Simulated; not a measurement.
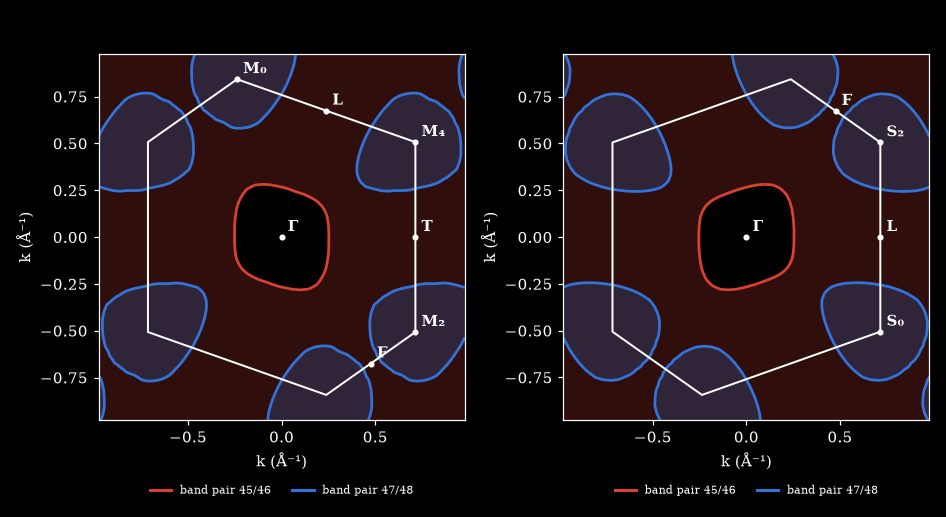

Na₃Hg (space group R-3m, No. 166): cuts through the Fermi surface in the plane through Γ, T and L and the plane through Γ, L and F, filled states shaded.

All numbers here come from DFT PBE, spin-orbit coupling, plane waves, PAW; levels and slopes on a k mesh at the converged density. Non-magnetic. With an inversion centre and no moment every band is doubly degenerate; a pair is shown and named once. k mesh for the levels: 12×12×12. Unrelaxed database geometry. The cell comes from a database of computed structures, not from a measurement.

At which labelled points is each band filled?

| band | Γ | T | L | F |
| --- | --- | --- | --- | --- |
| band pair 45/46 | empty | filled | filled | filled |
| band pair 47/48 | empty | empty | empty | empty |

The mesh is coarse (steps of 0.12 Å⁻¹).

Time and hardware: the run behind this (4 atoms in its input) took 7.2 min on one thread of Arm Neoverse V2, with a peak memory of 1.5 GiB. The host was shared, so the time is rough. The program was a development build.
